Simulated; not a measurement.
## Field-gradient calculation, with input and output: NaCaVO4 (part 2 of 2)

The same run, continued: NaCaVO4 (Cmcm, 14 atoms in the cell); DFT, r2SCAN, plane-wave PAW, default files, scalar-relativistic, no spin polarisation; cutoff 500 eV, 5×5×3 k-mesh, Fermi–Dirac smearing of 0.02 eV. The structure derives from a Materials Project entry. It belongs to a series of runs on one base structure; here: functional r2SCAN.

Geometry of the input (Å; fractional positions):
```
3.0565  -4.7498  0.0000
3.0565  4.7498  0.0000
0.0000  0.0000  7.1110
Na 0.5000  0.5000  0.5000
Na 0.5000  0.5000  0.0000
Ca 0.8272  0.1728  0.7500
Ca 0.1728  0.8272  0.2500
V  0.1475  0.8525  0.7500
V  0.8525  0.1475  0.2500
O  0.2554  0.1910  0.7500
O  0.2532  0.7468  0.5509
O  0.8090  0.7446  0.7500
O  0.7468  0.2532  0.0509
O  0.1910  0.2554  0.2500
O  0.2532  0.7468  0.9491
O  0.7468  0.2532  0.4491
O  0.7446  0.8090  0.2500
```

## Output, continued
```
  k-point 2: bands = ["-62.2727", "-62.2726", "-46.9034", "-46.9021", "-35.9461", "-35.9457", "-35.0829", "-35.0815", "-35.0331", "-35.0331", "-35.0297", "-35.0290", "-17.3745", "-17.3522", "-17.3436", "-17.3401", "-17.3290", "-17.3125", "-16.2535", "-16.2509", "-16.2450", "-16.2148", "-16.2066", "-16.2046", "-13.4254", "-13.1033", "-12.8875", "-12.8497", "-12.8227", "-12.7325", "-12.6385", "-12.5117", "0.6985", "0.7417", "0.8267", "0.9196", "0.9385", "1.1310", "1.2035", "1.2150", "1.3183", "1.5742", "1.5939", "1.6811", "1.8487", "1.9666", "2.0726", "2.0915", "2.6165", "2.6213", "3.1691", "3.1810", "3.2601", "3.2828", "3.3697", "3.4785", "7.6574", "7.6920", "7.8031", "7.9355", "8.7080", "8.7605", "8.8436", "8.9042", "9.1786", "9.2766", "9.5996", "11.1761", "11.3828", "11.3948"]
  k-point 17: bands = ["-62.2727", "-62.2726", "-46.9031", "-46.9024", "-35.9469", "-35.9463", "-35.0820", "-35.0813", "-35.0332", "-35.0331", "-35.0291", "-35.0290", "-17.3668", "-17.3497", "-17.3465", "-17.3372", "-17.3348", "-17.3245", "-16.2830", "-16.2825", "-16.2427", "-16.2276", "-16.2133", "-16.2105", "-13.1439", "-13.0561", "-12.8794", "-12.8382", "-12.8312", "-12.7826", "-12.6745", "-12.5950", "0.4936", "0.5739", "0.6669", "0.7993", "0.8079", "0.8459", "1.0941", "1.1774", "1.2790", "1.4598", "1.5226", "1.5687", "2.0699", "2.1889", "2.2668", "2.3314", "2.4943", "2.5603", "3.1478", "3.1792", "3.2291", "3.2503", "3.5517", "3.6559", "7.7072", "7.7524", "7.8003", "7.9073", "8.9142", "8.9520", "9.1388", "9.2259", "9.2756", "9.3601", "10.5887", "10.8715", "11.2937", "11.4770"]
--- Löwdin populations: 14 sites ---
  site symbol       q [e]
     0     Na      8.2579
     1     Na      8.2579
     2     Ca      8.2454
     3     Ca      8.2454
     4      V     11.6383
     5      V     11.6383
     6      O      6.8694
     7      O      6.8666
     8      O      6.8694
     9      O      6.8666
    10      O      6.8694
    11      O      6.8666
    12      O      6.8666
    13      O      6.8694
  spilling = 0.006899 (of n_electrons = 112.000000)
```

## File populations.tsv
```
# site	symbol	l	j	q
# orbitals = lowdin
# n_electrons = 112.000000
# spilling = 0.006899
0	Na	0_2S	-	1.991048
0	Na	0_3S	-	0.269647
0	Na	1_2P	-	5.997180
1	Na	0_2S	-	1.991048
1	Na	0_3S	-	0.269647
1	Na	1_2P	-	5.997180
2	Ca	0_3S	-	1.985518
2	Ca	0_4S	-	0.272989
2	Ca	1_3P	-	5.986919
3	Ca	0_3S	-	1.985518
3	Ca	0_4S	-	0.272989
3	Ca	1_3P	-	5.986919
4	V	0_3S	-	1.986250
4	V	0_4S	-	0.348051
4	V	1_3P	-	5.972142
4	V	2_3D	-	3.331857
5	V	0_3S	-	1.986250
5	V	0_4S	-	0.348051
5	V	1_3P	-	5.972142
5	V	2_3D	-	3.331857
6	O	0_2S	-	1.836977
6	O	1_2P	-	5.032439
7	O	0_2S	-	1.835643
7	O	1_2P	-	5.030963
8	O	0_2S	-	1.836977
8	O	1_2P	-	5.032439
9	O	0_2S	-	1.835643
9	O	1_2P	-	5.030963
10	O	0_2S	-	1.836977
10	O	1_2P	-	5.032439
11	O	0_2S	-	1.835643
11	O	1_2P	-	5.030963
12	O	0_2S	-	1.835643
12	O	1_2P	-	5.030963
13	O	0_2S	-	1.836977
13	O	1_2P	-	5.032439
```

## File rho_z.tsv
```
# z_ang	rho[e/angstrom^3]
# format = dft-planar-average/11
# lattice	3.056499000	-4.749828000	0.000000000
# lattice	3.056499000	4.749828000	0.000000000
# lattice	0.000000000	0.000000000	7.111043000
# sites	14
# site	11	3.056499000	0.000000000	3.555521500
# site	11	3.056499000	0.000000000	0.000000000
# site	20	3.056499000	-3.108534434	5.333282250
# site	20	3.056499000	3.108534434	1.777760750
# site	23	3.056499000	3.348685738	5.333282250
# site	23	3.056499000	-3.348685738	1.777760750
# site	8	1.364604544	-0.305926922	5.333282250
# site	8	3.056499000	2.344458103	3.917231813
# site	8	4.748393456	-0.305926922	5.333282250
# site	8	3.056499000	-2.344458103	0.361710313
# site	8	1.364604544	0.305926922	1.777760750
# site	8	3.056499000	2.344458103	6.749332687
# site	8	3.056499000	-2.344458103	3.193811187
# site	8	4.748393456	0.305926922	1.777760750
0.000000	6.997498e-1
0.131686	6.631198e-1
0.263372	5.664381e-1
0.395058	4.447868e-1
0.526744	3.372422e-1
0.658430	2.632404e-1
0.790116	2.212692e-1
0.921802	2.155956e-1
1.053488	2.629331e-1
1.185174	3.801510e-1
1.316860	5.748353e-1
1.448546	8.193643e-1
1.580232	1.045179e0
1.711918	1.178926e0
1.843604	1.178926e0
1.975290	1.045179e0
2.106976	8.193643e-1
2.238662	5.748353e-1
2.370348	3.801510e-1
2.502034	2.629331e-1
2.633720	2.155956e-1
2.765406	2.212692e-1
2.897092	2.632404e-1
3.028778	3.372422e-1
3.160464	4.447868e-1
3.292150	5.664381e-1
3.423836	6.631198e-1
3.555521	6.997498e-1
3.687207	6.631198e-1
3.818893	5.664381e-1
3.950579	4.447868e-1
4.082265	3.372422e-1
4.213951	2.632404e-1
4.345637	2.212692e-1
4.477323	2.155956e-1
4.609009	2.629331e-1
4.740695	3.801510e-1
4.872381	5.748353e-1
5.004067	8.193643e-1
5.135753	1.045179e0
5.267439	1.178926e0
5.399125	1.178926e0
5.530811	1.045179e0
5.662497	8.193643e-1
5.794183	5.748353e-1
5.925869	3.801510e-1
6.057555	2.629331e-1
6.189241	2.155956e-1
6.320927	2.212692e-1
6.452613	2.632404e-1
6.584299	3.372422e-1
6.715985	4.447868e-1
6.847671	5.664381e-1
6.979357	6.631198e-1
```

## File v_z.tsv
```
# z_ang	v_es[eV]	v_tot[eV]
# format = dft-planar-average/11
# xc	r2scan
# density_cutoff_ev	2000
# datasets	Na=:simpson_from_first_knot:soft:shift=0	Ca=:simpson_from_first_knot:soft:shift=0	V=:simpson_from_first_knot:soft:shift=0	O=:simpson_from_first_knot:soft:shift=0
# lattice	3.056499000	-4.749828000	0.000000000
# lattice	3.056499000	4.749828000	0.000000000
# lattice	0.000000000	0.000000000	7.111043000
# sites	14
# site	11	3.056499000	0.000000000	3.555521500
# site	11	3.056499000	0.000000000	0.000000000
# site	20	3.056499000	-3.108534434	5.333282250
# site	20	3.056499000	3.108534434	1.777760750
# site	23	3.056499000	3.348685738	5.333282250
# site	23	3.056499000	-3.348685738	1.777760750
# site	8	1.364604544	-0.305926922	5.333282250
# site	8	3.056499000	2.344458103	3.917231813
# site	8	4.748393456	-0.305926922	5.333282250
# site	8	3.056499000	-2.344458103	0.361710313
# site	8	1.364604544	0.305926922	1.777760750
# site	8	3.056499000	2.344458103	6.749332687
# site	8	3.056499000	-2.344458103	3.193811187
# site	8	4.748393456	0.305926922	1.777760750
0.000000	3.934177e0	-5.356873e0
0.131686	4.137786e0	-5.027917e0
0.263372	4.708336e0	-4.193967e0
0.395058	5.331300e0	-3.185423e0
0.526744	5.845617e0	-2.325034e0
0.658430	6.208398e0	-1.768279e0
0.790116	6.271538e0	-1.672334e0
0.921802	5.911679e0	-2.383138e0
1.053488	4.955367e0	-4.009926e0
1.185174	3.044997e0	-6.758467e0
1.316860	7.388278e-1	-9.982585e0
1.448546	-1.301664e0	-1.290512e1
1.580232	-2.859358e0	-1.511852e1
1.711918	-3.707143e0	-1.627346e1
1.843604	-3.707143e0	-1.627346e1
1.975290	-2.859358e0	-1.511852e1
2.106976	-1.301664e0	-1.290512e1
2.238662	7.388278e-1	-9.982585e0
2.370348	3.044997e0	-6.758467e0
2.502034	4.955367e0	-4.009926e0
2.633720	5.911679e0	-2.383138e0
2.765406	6.271538e0	-1.672334e0
2.897092	6.208398e0	-1.768279e0
3.028778	5.845617e0	-2.325034e0
3.160464	5.331300e0	-3.185423e0
3.292150	4.708336e0	-4.193967e0
3.423836	4.137786e0	-5.027917e0
3.555521	3.934177e0	-5.356873e0
3.687207	4.137786e0	-5.027917e0
3.818893	4.708336e0	-4.193967e0
3.950579	5.331300e0	-3.185423e0
4.082265	5.845617e0	-2.325034e0
4.213951	6.208398e0	-1.768279e0
4.345637	6.271538e0	-1.672334e0
4.477323	5.911679e0	-2.383138e0
4.609009	4.955367e0	-4.009926e0
4.740695	3.044997e0	-6.758467e0
4.872381	7.388278e-1	-9.982585e0
5.004067	-1.301664e0	-1.290512e1
5.135753	-2.859358e0	-1.511852e1
5.267439	-3.707143e0	-1.627346e1
5.399125	-3.707143e0	-1.627346e1
5.530811	-2.859358e0	-1.511852e1
5.662497	-1.301664e0	-1.290512e1
5.794183	7.388278e-1	-9.982585e0
5.925869	3.044997e0	-6.758467e0
6.057555	4.955367e0	-4.009926e0
6.189241	5.911679e0	-2.383138e0
6.320927	6.271538e0	-1.672334e0
6.452613	6.208398e0	-1.768279e0
6.584299	5.845617e0	-2.325034e0
6.715985	5.331300e0	-3.185423e0
6.847671	4.708336e0	-4.193967e0
6.979357	4.137786e0	-5.027917e0
```

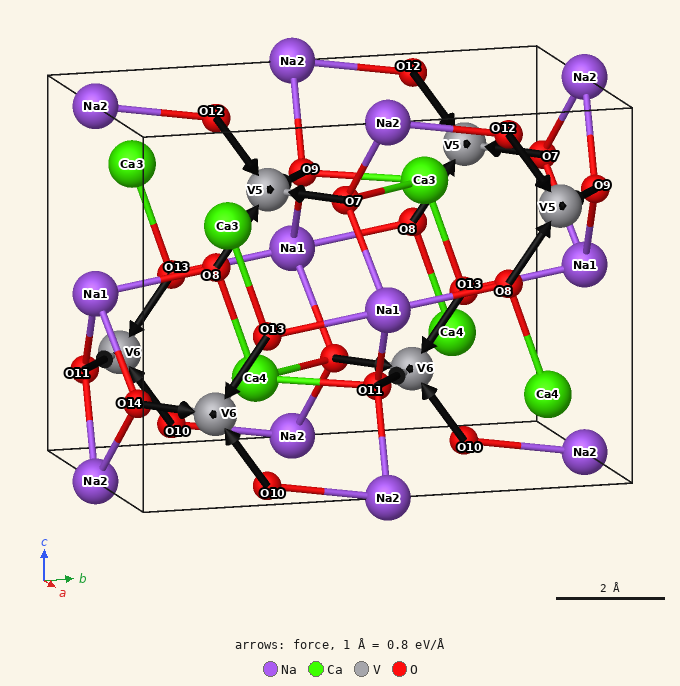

Figure 1. Forces on the atoms as black arrows (ball-and-stick view of the cell 2 times as large as that of the calculation, set on its symmetry axes, seen slightly off an axis; atoms are numbered from 1 in the order of the input). The largest act on O8, O10, O12, O13 (1.13 eV/Å); O7, O9, O11, O14 (1.06 eV/Å). The geometry is not a stationary point of this energy.

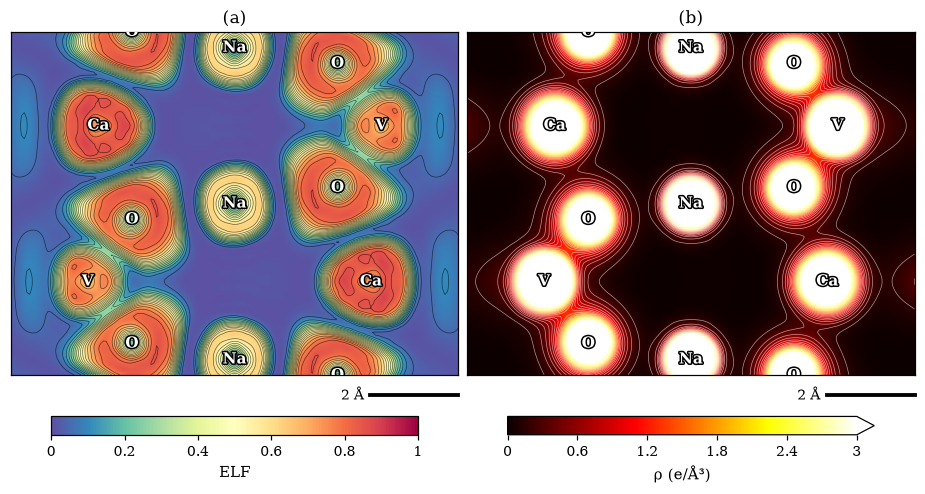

Figure 2. (a) ELF; (b) valence electron density on the (100) plane of the conventional cell. The section cuts through Na, Ca, V and O sites. V–O (1.74 Å): the density is about 1.3 e/Å³ at the midpoint; the ELF is about 0.30 at the midpoint. Ca–O (2.27 Å): the density is about 0.32 e/Å³ at the midpoint; the ELF peaks at about 0.85 in the valence shell of O, 0.7 Å from its nucleus, and drops to about 0.05 between the two atoms, which marks a contact without a shared pair. Na–O (2.37 Å): the density is about 0.14 e/Å³ at the midpoint; the ELF is about 0.10 at the midpoint, as expected for a contact without a shared pair. Away from the nuclei the density in this plane falls to 0.02 e/Å³ at its lowest. The strong features right at Na, Ca and V lie inside the PAW spheres (semicore, d or f shells) and say nothing about bonding. In a PAW calculation such maps are meaningful between the atoms, not at the nuclei.

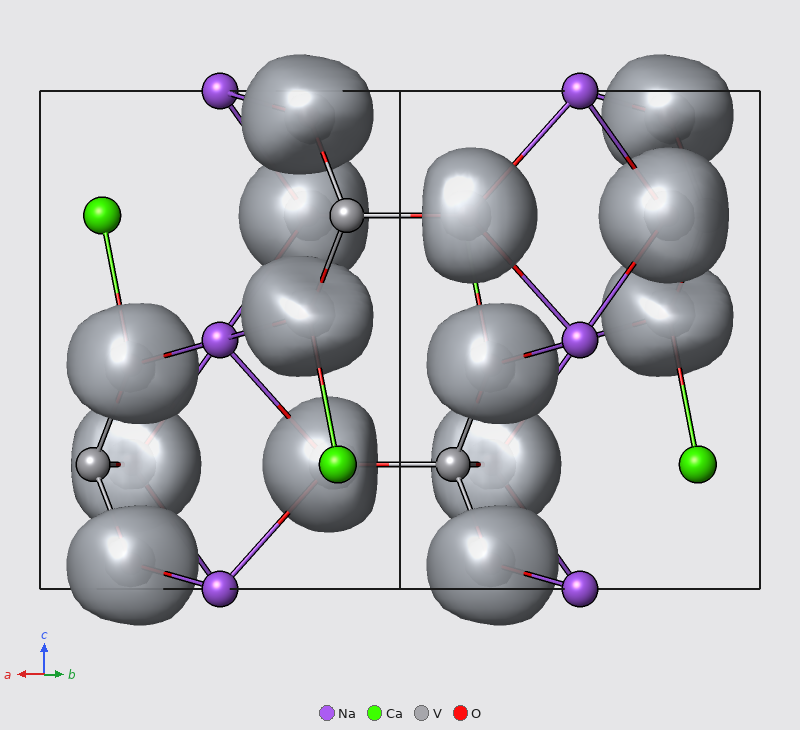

Figure 3. Isosurface of the ELF at 0.7 (grey), seen along [110]. Core shells and regions of very low density are left out. Sticks mark near contacts. The outline is the cell set on symmetry axes. Along the contacts the grid gives the following. V–O (1.74 Å): the ELF is about 0.30 at the midpoint. Ca–O (2.27 Å): the ELF peaks at about 0.85 in the valence shell of O, 0.7 Å from its nucleus, and drops to about 0.05 between the two atoms, which marks a contact without a shared pair.

## Results in brief

```tsv
quantity	value
outcome	converged
space group (tolerance 0.01 Å)	Cmcm (63)
electrons treated	112
free energy	−17021.0317 eV
Fermi energy	5.631 eV
gap on the k-point mesh	3.89 eV
pressure	−6.05 GPa
field gradient V_zz (10²¹ V/m²)	Na −0.52, Na −0.52, Ca −4.86, Ca −4.86, V 2.41, V 2.41, O −1.80, O 1.71 (the first 8 of 14 sites)
largest force (length of the vector)	1.134 eV/Å
hardware	1 thread of AMD EPYC (Zen 5), 128 GiB of memory available, shared host
wall time	21 s
peak memory	1.1 GiB
```

The cell is under a tension of 6.0 GPa at this level, so it is not at its volume of zero pressure.
